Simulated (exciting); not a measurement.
# Energy of Ni along an even scaling of the cell

System: Ni (Fm-3m, 1 atom in the cell).
Method: Kohn-Sham DFT of a periodic cell, PBE, all-electron LAPW+lo, shipped species files, spin-polarised (exciting sodium).

The 7 runs differ only in the geometry, by an even scaling of the cell at fixed fractional positions. The structure derives from a Materials Project entry.

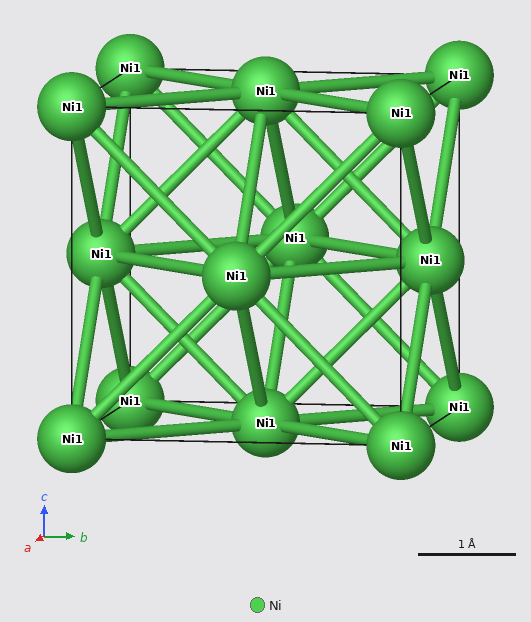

Figure 1. The structure of run 4 (ball-and-stick view of the cell 4 times as large as that of the calculation, set on its symmetry axes, seen slightly off an axis; atoms are numbered from 1 in the order of the input).

**Input of run 4**
```
<input>
  <title>Ni</title>
  <structure speciespath="./" tshift="false">
    <crystal scale="1">
      <basevect>0.000000000000 3.283536964933 3.283536964933</basevect>
      <basevect>3.283536964933 0.000000000000 3.283536964933</basevect>
      <basevect>3.283536964933 3.283536964933 0.000000000000</basevect>
    </crystal>
    <species speciesfile="Ni.xml" rmt="2">
      <atom coord="0.000000000000 0.000000000000 0.000000000000" bfcmt="0 0 -8"/>
    </species>
  </structure>
  <groundstate do="fromscratch" ngridk="13 13 13" rgkmax="8" gmaxvr="14" lmaxapw="10" lmaxmat="10" lmaxvr="8" xctype="GGA_PBE" stype="Fermi Dirac" swidth="0.00183747" nempty="20" ValenceRelativity="iora*" epsengy="1e-06" epspot="1e-06" maxscl="120" tforce="true" outputlevel="normal">
    <spin reducebf="0.5"/>
  </groundstate>
  <properties>
    <chargedensityplot>
      <plot3d>
        <box grid="13 13 13">
          <origin coord="0 0 0"/>
          <point coord="1 0 0"/>
          <point coord="0 1 0"/>
          <point coord="0 0 1"/>
        </box>
      </plot3d>
    </chargedensityplot>
    <elfplot>
      <plot3d>
        <box grid="13 13 13">
          <origin coord="0 0 0"/>
          <point coord="1 0 0"/>
          <point coord="0 1 0"/>
          <point coord="0 0 1"/>
        </box>
      </plot3d>
    </elfplot>
    <exccplot>
      <plot3d>
        <box grid="13 13 13">
          <origin coord="0 0 0"/>
          <point coord="1 0 0"/>
          <point coord="0 1 0"/>
          <point coord="0 0 1"/>
        </box>
      </plot3d>
    </exccplot>
  </properties>
</input>
```

Command:
```bash
OMP_NUM_THREADS=1 exciting_smp
```

Lattice vectors (Å) and fractional positions of run 4:
```
   0.000000    1.737573    1.737573
   1.737573    0.000000    1.737573
   1.737573    1.737573    0.000000
Ni  0.000000  0.000000  0.000000
```

Run 3 has the same physical settings and fractional positions; its lattice vectors (Å) are:
```
   0.000000    1.725911    1.725911
   1.725911    0.000000    1.725911
   1.725911    1.725911    0.000000
```

**Results, with one run withheld**

| run | volume per atom (Å³) | free energy per atom, from the lowest run given (meV) |
| --- | --- | --- |
| 1 | 9.862 | 70.59 |
| 2 | 10.072 | 41.96 |
| 3 | 10.282 | ? |
| 4 | 10.492 | 7.85 |
| 5 | 10.702 | 0.75 |
| 6 | 10.912 | 0.00 |
| 7 | 11.122 | 3.51 |

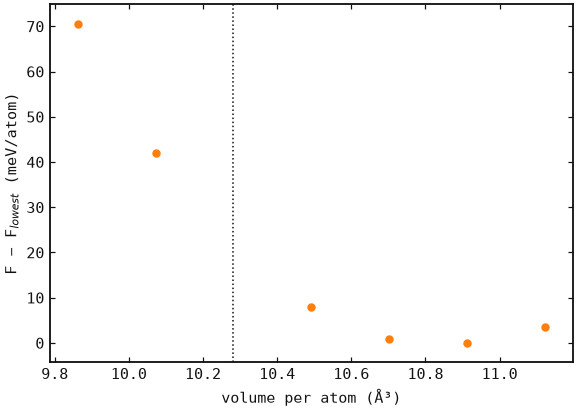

Figure 2. Free energy per atom of the runs given; the dotted line marks run 3.

Estimate the energy of run 3 from the others.

A cubic polynomial in V^(−2/3) (the Birch–Murnaghan form), fitted to the 6 runs given, misses them by at most 0.27 meV per atom. With x = V^(−2/3) − 0.20840 Å⁻², it reads F = 6.9882 + 3402.8 x + 3.9239e+05 x² + 9.7764e+05 x³ (meV per atom). At run 3 it gives 21.25 meV per atom, and the run itself gives 22.35. The fit has its minimum at 10.854 Å³ per atom, where V d²F/dV² gives 207 GPa: the bulk modulus at this level, since symmetry fixes the shape and the positions.

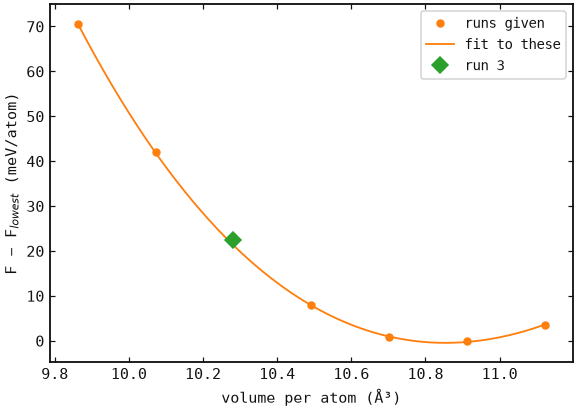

Figure 3. The fit and the withheld run.

**Some lines of the output (run 3)**
```
[...]
 Absolute change in total energy   (target) :  0.205438E-05  ( 0.100000E-05)
 Total energy                               :     -1520.82986675
 DOS at Fermi energy (states/Ha/cell)       :        40.33658077
 Absolute change in total energy   (target) :  0.149558E-05  ( 0.100000E-05)
 Total energy                               :     -1520.82986788
 DOS at Fermi energy (states/Ha/cell)       :        40.33658414
 Absolute change in total energy   (target) :  0.113455E-05  ( 0.100000E-05)
 Total energy                               :     -1520.82986751
 DOS at Fermi energy (states/Ha/cell)       :        40.33658269
 Absolute change in total energy   (target) :  0.371166E-06  ( 0.100000E-05)
 Total energy                               :     -1520.82986754
 DOS at Fermi energy (states/Ha/cell)       :        40.33658275
 Absolute change in total energy   (target) :  0.231250E-07  ( 0.100000E-05)
 DOS at Fermi energy (states/Ha/cell)       :        40.33658277
```

Notes: Points of doubt noted for this run: forces with spin.

Wall time of the runs: PBE equation of state (6 runs), 2 to 2.8 min each; PBE single point, 3 min. They ran on one thread of Intel Xeon Platinum 8259CL (Skylake/Cascade Lake). Each time covers all that its run computed. The hosts were shared, so the times are rough.
